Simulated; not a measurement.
# A series of single points on TiCo

System: TiCo (P4mm, 2 atoms in the cell).
Method: DFT PBE, scalar-relativistic, plane waves, PAW, spin-polarised.

The 8 runs differ only in the geometry, by a shift of atoms along one path in a fixed cell. The shift s is measured from run 5: Ti1 moves along the Cartesian direction (0.00, 0.00, 1.00). The structure derives from a Materials Project entry.

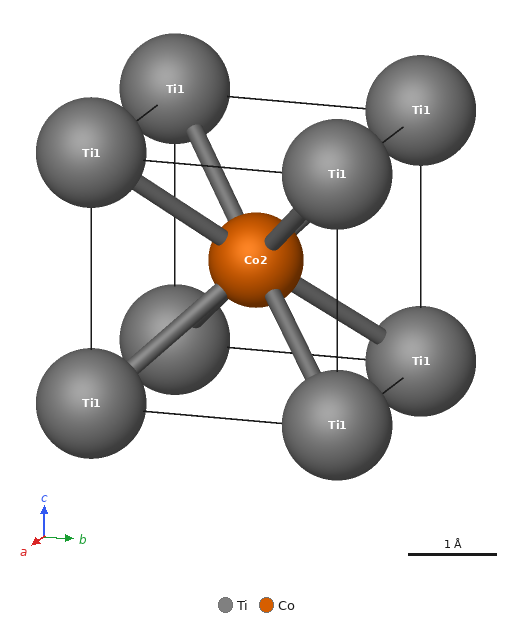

Figure 1. The structure of run 5 (ball-and-stick view of the cell of the calculation, seen slightly off an axis; atoms are numbered from 1 in the order of the input).

### Input of run 5
```yaml
crystal:
  lattice:
    - [2.98611099, 0.0, 0.0]
    - [0.0, 2.98611099, 0.0]
    - [0.0, 0.0, 2.98611099]
  atoms:
    - { symbol: Ti, position: [0.0, 0.0, 0.01255814] }
    - { symbol: Co, position: [0.5, 0.5, 0.5], spin: 0.6 }
basis:
  ecutwfc: 420
kpoints:
  mp_grid: { grid: [16, 16, 16] }
hamiltonian:
  xc: pbe
scf:
  occupations: { method: gaussian, width: 0.15 }
output:
  forces: true
  stress: true
  eigenvalues: true
  populations: true
magnetization:
  spin_polarized: true
```

Command:
```bash
dft run input.yaml --threads 1 --pin off --max-ram 2560MiB --backend cpu --events-out ev --progress --plain --runs-dir out
```

Run 6 differs from it as follows:
```diff
-    - { symbol: Ti, position: [0.0, 0.0, 0.01255814] }
+    - { symbol: Ti, position: [0.0, 0.0, 0.0209302334] }
```

### Results, with one run withheld

| run | shift s of Ti1 (Å) | free energy per atom, from the lowest run given (meV) | pressure (GPa) | force along the path (eV/Å) |
| --- | --- | --- | --- | --- |
| 1 | −0.1375 | 12.29 | 0.37 | 0.497 |
| 2 | −0.0875 | 2.93 | 0.01 | 0.250 |
| 3 | −0.0250 | 0.00 | −0.10 | −0.063 |
| 4 | −0.0125 | 0.59 | −0.08 | −0.125 |
| 5 | 0.0000 | 1.57 | −0.04 | −0.188 |
| 6 | 0.0250 | ? | ? | ? |
| 7 | 0.0375 | 6.84 | 0.16 | −0.374 |
| 8 | 0.0500 | 9.37 | 0.26 | −0.436 |

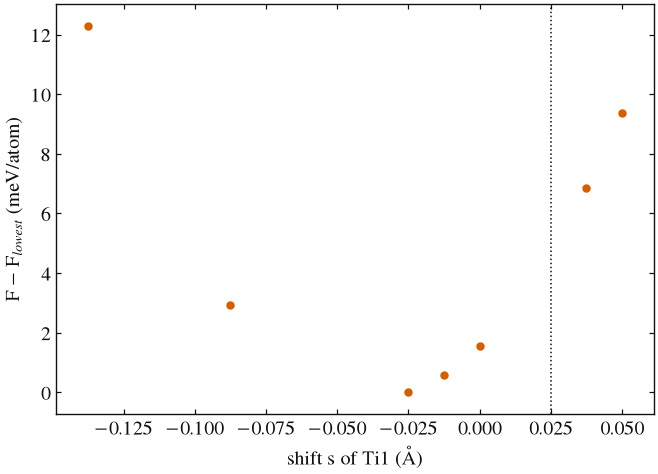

Figure 2. Free energy per atom of the runs given; the dotted line marks run 6.

Estimate the energy of run 6 from the others.

A cubic polynomial in the coordinate, fitted to the 7 runs given, misses them by under 0.01 meV per atom. With x = s + 0.0250, it reads F = 0.0046967 + 31.273 x + 1248.6 x² − 1.1228 x³ (meV per atom). At run 6 it gives 4.69 meV per atom, and the run itself gives 4.69. The slope of the fit gives a force −dF/ds of −0.312 eV/Å along the path (summed over the atoms that move), and the printed forces give −0.312 eV/Å. The fit has its minimum at s = −0.0375 Å.

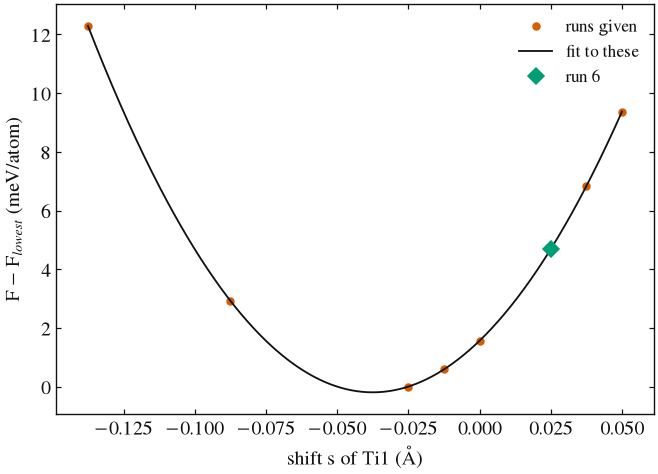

Figure 3. The fit and the withheld run.

### Output, shortened to warnings, some set-up lines, iterations and results (run 6)
```
Basis set: ecut = 420 eV, 485 PW (Γ), exchange–correlation on 40×40×40 points (8 copies of the dense FFT grid, shifted against one another)
Symmetry: 8 space group operations
k-points: 405 of 4096 (time reversal used)
Initial density: superposition of atomic densities (chi_scale 0.1, normalization cell)
[...]
SCF iter   1: F=—  HF=-7626.396155 eV  |F-HF|=—  |Δ(HF+E_count)|=         —  Δρ=8.78e-2 (↑3.07e-2 ↓8.78e-2)  dr2=1.60e0  dr2_m=5.04e-1  M=0.906 μB ∫|m|=1.079 μB  β_m=0.30  …
SCF iter   2: F=—  HF=-7625.872561 eV  |F-HF|=—  |Δ(HF+E_count)|=   5.24e-1  Δρ=4.17e-2 (↑4.17e-2 ↓3.91e-2)  dr2=7.37e-1  dr2_m=2.54e-1  M=0.888 μB ∫|m|=1.074 μB  β_m=0.43  …
SCF iter   3: F=—  HF=-7626.503607 eV  |F-HF|=—  |Δ(HF+E_count)|=   6.31e-1  Δρ=4.47e-2 (↑1.23e-2 ↓4.47e-2)  dr2=4.88e-1  dr2_m=1.29e-1  M=0.897 μB ∫|m|=1.150 μB  β_m=0.41  …
SCF iter   4: F=—  HF=-7626.455414 eV  |F-HF|=—  |Δ(HF+E_count)|=   4.82e-2  Δρ=1.79e-2 (↑1.79e-2 ↓7.58e-3)  dr2=8.98e-2  dr2_m=2.58e-2  M=0.890 μB ∫|m|=1.120 μB  β_m=0.50  …
SCF iter   5: F=—  HF=-7626.599727 eV  |F-HF|=—  |Δ(HF+E_count)|=   1.44e-1  Δρ=7.53e-3 (↑7.53e-3 ↓6.32e-3)  dr2=4.51e-2  dr2_m=3.61e-4  M=0.880 μB ∫|m|=1.117 μB  β_m=0.74  …
SCF iter   6: F=—  HF=-7626.621315 eV  |F-HF|=—  |Δ(HF+E_count)|=   2.16e-2  Δρ=3.23e-3 (↑2.23e-3 ↓3.23e-3)  dr2=7.62e-3  dr2_m=7.95e-5  M=0.872 μB ∫|m|=1.103 μB  β_m=0.72  …
SCF iter   7: F=—  HF=-7626.623077 eV  |F-HF|=—  |Δ(HF+E_count)|=   1.76e-3  Δρ=1.40e-3 (↑6.14e-4 ↓1.40e-3)  dr2=1.18e-3  dr2_m=4.13e-5  M=0.871 μB ∫|m|=1.100 μB  β_m=0.86  …
SCF iter   8: F=—  HF=-7626.623638 eV  |F-HF|=—  |Δ(HF+E_count)|=   5.61e-4  Δρ=2.69e-4 (↑2.65e-4 ↓2.69e-4)  dr2=2.03e-6  dr2_m=1.66e-5  M=0.870 μB ∫|m|=1.094 μB  β_m=0.93  …
SCF iter   9: F=—  HF=-7626.623642 eV  |F-HF|=—  |Δ(HF+E_count)|=   3.78e-6  Δρ=3.07e-4 (↑1.60e-4 ↓3.07e-4)  dr2=3.97e-5  dr2_m=1.43e-6  M=0.870 μB ∫|m|=1.091 μB  β_m=0.93  …
SCF iter  10: F=—  HF=-7626.623641 eV  |F-HF|=—  |Δ(HF+E_count)|=   1.41e-6  Δρ=3.11e-5 (↑1.22e-5 ↓3.11e-5)  dr2=3.70e-7  dr2_m=4.33e-8  M=0.870 μB ∫|m|=1.090 μB  β_m=0.95  …
SCF iter  11: F=—  HF=-7626.623641 eV  |F-HF|=—  |Δ(HF+E_count)|=   2.50e-8  Δρ=1.80e-5 (↑1.04e-5 ↓1.80e-5)  dr2=1.82e-7  dr2_m=7.02e-9  M=0.870 μB ∫|m|=1.090 μB  β_m=0.96  …
SCF iter  12: F=—  HF=-7626.623641 eV  |F-HF|=—  |Δ(HF+E_count)|=   2.79e-8  Δρ=7.01e-6 (↑4.82e-6 ↓7.01e-6)  dr2=2.90e-8  dr2_m=7.74e-10  M=0.870 μB ∫|m|=1.090 μB  β_m=0.98  …
SCF iter  13: F=-7626.623641 eV  HF=-7626.623641 eV  |F-HF|=1.56e-9  |Δ(HF+E_count)|=   2.52e-9  Δρ=1.59e-6 (↑1.25e-6 ↓1.59e-6)  dr2=1.75e-9  dr2_m=4.01e-11  M=0.870 μB …
SCF 1 converged in 13 iterations: F = -7626.623641 eV  dr2 = 1.75e-9
SCF converged after 13 iterations
Magnetization: 0.8704 μB (14.9352 up, 14.0648 down)
Absolute magnetization: 1.0945 μB (∫|ρ↑−ρ↓|, with the PAW one-centre terms)
Spin contamination: 0.0746 ħ² per cell (⟨S²⟩ above its minimum at these occupations)
Per-site moments (μB) at R_I (Å): [(-0.031507890713686114, 1.0520705914695518), (0.9721613139855206, 1.0520705914695518)]
Free energy (F): -7626.623641 eV
Harris-Foulkes:  -7626.623641 eV  (|F-HF|=1.56e-9)
Internal energy: -7626.605783 eV  (E = F + TS)
E sigma→0 (E₀):  -7626.614712 eV
Entropy (-TS):   -0.017858 eV (-8.929 meV/atom)
Fermi energy:    16.645251 eV
--- Per-component energies (eV) ---
  E_band       = -405.053050
  E_kinetic    = 729.246906
  E_local      = -3884.993282  (includes V_loc(G=0)·N_el)
  E_nonlocal   = 459.856233
  E_hartree    = 1639.884812
  E_xc         = -257.692996
  E_vxc        = -328.747749  (∫ρ·V_xc dr)
  E_paw        = -2562.759603  (= ΣΔE_a)
  E_vpaw       = -660.187407  (= ΣTr[D̂ρ^β])
  E_aug_tail   = 0.000185  (compensation charges beyond the density's cutoff)
  E_ewald      = -3750.148039
  E_smearing   = -0.017858  (= −TS)
  E_closure    = 0.000000  (closes the sum)
  Σ components = -7626.623641   (vs F -7626.623641, Δ=0.00e0)
--- Forces (eV/Å), atoms counted from 1 ---
  atom   1  Ti     0.00000000     0.00000000    -0.31245812
  atom   2  Co    -0.00000000     0.00000000     0.31245488
  max |Σ_I F_I| component: 3.25e-6 eV/Å
--- Stress (GPa, compression-positive) ---
        0.113368       0.000000       0.000000
        0.000000       0.113368       0.000000
        0.000000       0.000000       0.009629
  P = ⅓ Tr σ = 0.0788 GPa (0.788 kbar)
--- Löwdin populations: 2 sites ---
  site symbol       q [e]    m [muB]
     0     Ti     11.8305    -0.0466
     1     Co     16.8096     0.9586
  spilling = 0.012410 (of n_electrons = 29.000000)
```

Timing: 8 timed runs behind this (PBE single point; inputs of 2 atoms) needed 60 to 65 s of wall time each (median 62 s), on one thread of Arm Neoverse V2. The hosts were shared, so the times are rough. The program was a development build.
